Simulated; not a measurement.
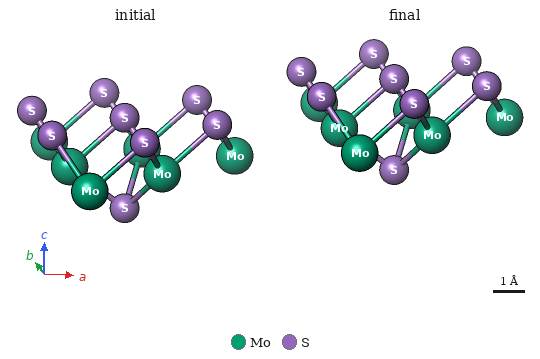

The structure of crystalline MoS₂ (set up in P-1) before (left) and after (right) a relaxation, at one scale.

Style: ball-and-stick. Shown: the atoms within 4.2 Å of the atom that moves most (axes of the 2 × 3 repeat of the cell, outlined in the plane, without the vacuum), slightly off an axis.

The run lets the atoms move in a fixed cell, from this start: strain = 0.04. The cell is held at a strain of 4.0 % (one member of a series).

Computed with Kohn-Sham DFT of a periodic cell, PBE, built-in PAW.

Input file:
```yaml
crystal:
  lattice:
    - [3.1837189491, 0.063674379, 0.0]
    - [-1.5367158447, 2.7253442989, 0.0]
    - [0.0, 0.0, 34.47923848]
  atoms:
    - { symbol: Mo, position: [0.3333333333, 0.6666666667, 0.09355563] }
    - { symbol: Mo, position: [0.3333333333, 0.6666666667, 0.72090303] }
    - { symbol: Mo, position: [0.6666666667, 0.3333333333, 0.27909697] }
    - { symbol: Mo, position: [0.6666666667, 0.3333333333, 0.90644437] }
    - { symbol: S, position: [0.6666666667, 0.3333333333, 0.0485463] }
    - { symbol: S, position: [0.6666666667, 0.3333333333, 0.67591175] }
    - { symbol: S, position: [0.3333333333, 0.6666666667, 0.23408966] }
    - { symbol: S, position: [0.3333333333, 0.6666666667, 0.86143131] }
    - { symbol: S, position: [0.6666666667, 0.3333333333, 0.13856869] }
    - { symbol: S, position: [0.6666666667, 0.3333333333, 0.76591034] }
    - { symbol: S, position: [0.3333333333, 0.6666666667, 0.32408825] }
    - { symbol: S, position: [0.3333333333, 0.6666666667, 0.9514537] }
hamiltonian:
  xc: pbe
  pseudopotentials: { kind: paw }
kpoints:
  mp_grid: { grid: [7, 7, 1] }
scf:
  occupations: { method: fermi_dirac, width: 0.05 }
output:
  forces: true
  stress: true
  eigenvalues: true
relax:
  f_tol: 0.01
  max_steps: 40
```

Command:
```bash
dft run input.yaml --threads 4 --pin off --max-ram 11264MiB --backend cpu --events-out ev --progress --plain --runs-dir out
```

> Describe what moved and what it gained.

The largest moves relative to the structure's centre, 1.33 Å, are those of Mo and S atoms. By element the largest moves are S 1.33 Å, Mo 1.32 Å. The cell stays as it was. Near-neighbour distances that change, for instance: Mo–S 2.381 → 2.397 Å, Mo–S 2.406 → 2.412 Å. The space group stays P-1 (No. 2). Over 7 accepted moves (8 points after the start) the energy falls by 69.8 meV per cell of the calculation. The largest force component goes from 0.26 to 0.0011 eV/Å. 1 step only repeated the SCF at the same geometry. The run took 79 s on 4 threads of Arm Neoverse V2, on a shared host, peak memory 1 GiB.

Limits of the set-up: without a dispersion correction the spacing of layers or molecules that only dispersion holds together is unreliable.
